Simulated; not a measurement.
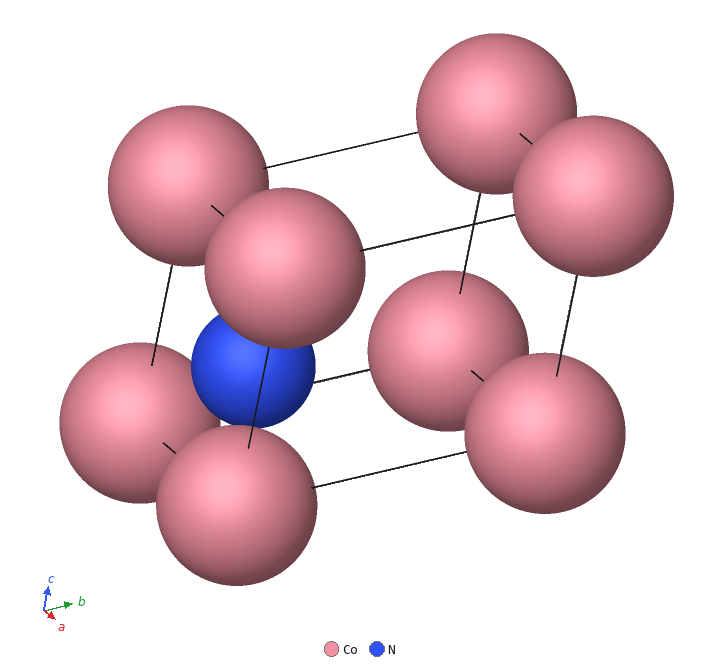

View slightly off an axis, drawn as a spheres-only model. The wireframe shows the simulation cell.

```
CELL_PARAMETERS angstrom
0.00000 2.12400 2.12400
2.12400 0.00000 2.12400
2.12400 2.12400 0.00000
ATOMIC_POSITIONS crystal
Co 0.00000 0.00000 0.00000
N 0.25000 0.25000 0.25000
```

Setup: unnamed code, DFT LDA, scalar-relativistic, plane waves, PAW; a basis cut at 420 eV, the zone sampled with 18×18×18 points, Gaussian smearing of 0.1 eV, no spin polarisation (a spin-restricted run, not always the ground state). The pressure of the cell is -16 GPa.

### How charged are the atoms, by the Bader scheme?

Co +0.96 e; N -0.96 e.

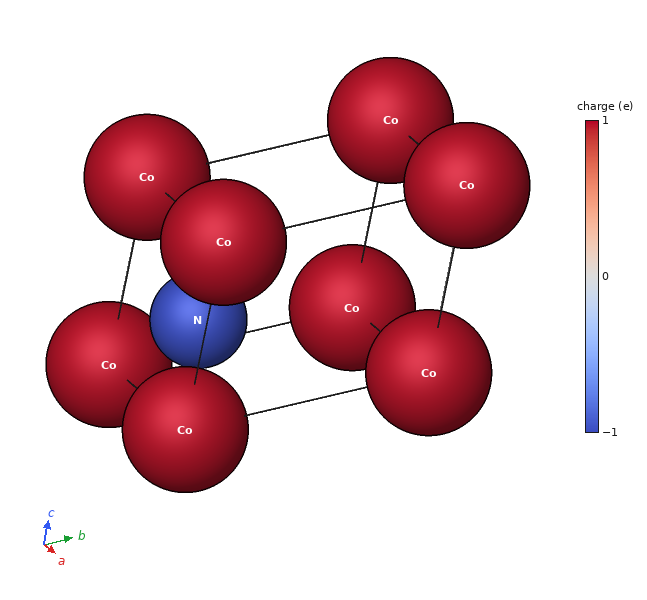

The atoms coloured by those charges.

The structure was taken from a structure listed in the Materials Project. Earlier steps of the study may have refined or changed the cell and positions. The program was used for an electronic-structure calculation on it.

At this level of theory the cell isn't at rest (stretched, at -16 GPa), so its distances can differ from those at equilibrium, the more so the softer the solid.

Time and hardware: the LDA single point behind this (2 atoms in its input) took 37 s on one thread of Arm Neoverse V1. Command: `dft run input.yaml --threads 1 --pin off --max-ram 2560MiB --backend cpu --events-out ev --progress --plain --runs-dir out`. The host was shared, so the time is rough. The program was a development build.
